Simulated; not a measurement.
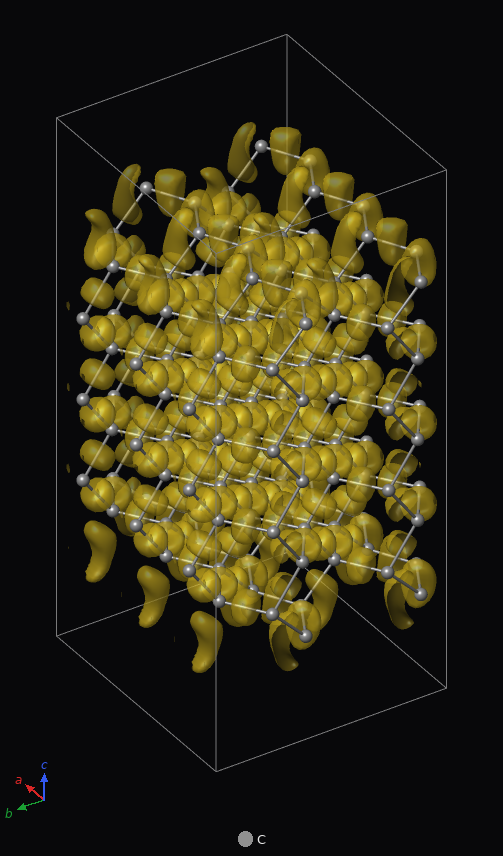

Figure 1: C (slab). Isosurface of the ELF at 0.75 (yellow), seen at an oblique angle. Core shells and regions of very low density are left out. Sticks mark near contacts.

All numbers below come from an electronic-structure code, DFT PBEsol, scalar-relativistic, plane waves, PAW.

Input

```
crystal:
  lattice:
    - [2.5129226041, 0.0, 0.0]
    - [0.0, 3.5538092279, 0.0]
    - [0.0, 0.0, 25.0516904164]
  atoms:
    - { symbol: C, position: [0.5, 0.0, 0.2993809949] }
    - { symbol: C, position: [0.0, 0.25, 0.2993809949] }
    - { symbol: C, position: [0.0, 0.5, 0.3495357462] }
    - { symbol: C, position: [0.5, 0.75, 0.3495357462] }
    - { symbol: C, position: [0.5, 0.0, 0.3996904974] }
    - { symbol: C, position: [0.0, 0.25, 0.3996904974] }
    - { symbol: C, position: [0.0, 0.5, 0.4498452487] }
    - { symbol: C, position: [0.5, 0.75, 0.4498452487] }
    - { symbol: C, position: [0.5, 0.0, 0.5] }
    - { symbol: C, position: [0.0, 0.25, 0.5] }
    - { symbol: C, position: [0.0, 0.5, 0.5501547513] }
    - { symbol: C, position: [0.5, 0.75, 0.5501547513] }
    - { symbol: C, position: [0.5, 0.0, 0.6003095026] }
    - { symbol: C, position: [0.0, 0.25, 0.6003095026] }
    - { symbol: C, position: [0.0, 0.5, 0.6504642538] }
    - { symbol: C, position: [0.5, 0.75, 0.6504642538] }
    - { symbol: C, position: [0.5, 0.0, 0.7006190051] }
    - { symbol: C, position: [0.0, 0.25, 0.7006190051] }
basis:
  ecutwfc: 420
kpoints:
  mp_grid: { grid: [11, 8, 1] }
hamiltonian:
  xc: pbesol
scf:
  occupations: { method: gaussian, width: 0.05 }
output:
  forces: true
  eigenvalues: true
  write_density: true
  write_potential: true
  elf: true
  volumetric_format: npy
relax:
  adjacent_minimum: "off"
  f_tol: 0.02
  max_steps: 60
efield:
  axis: 3
  dipole_correction: true
  ramp_width: 0.04
```

Run with:

```sh
dft run input.yaml --threads 2 --pin off --max-ram 5120MiB --backend cpu --events-out ev --progress --plain --runs-dir out
```

The fields are those of the run's last geometry, not of the input's.

Where are the electrons localised?

Answer. At this value the surface marks out 34 regions between bonded C–C atoms, counted in one cell of 18 atoms. Counts are for one cell; the picture repeats the cell along the surface. Along the contacts the grid gives the following. C–C (1.43 Å): the ELF peaks at about 0.95 between the atoms. C–C (1.47 Å): the ELF peaks at about 0.95 between the atoms.

Metal or insulator at this level of theory?

Answer. It has no gap at the Fermi level at this level of theory.

Timing: the PBEsol relaxation behind this (18 atoms in its input) took 49 s of wall time on 2 threads of AMD EPYC 9R45 (Zen 5), with a peak memory of 0.7 GiB. The host was shared with other jobs. The program was a development build.
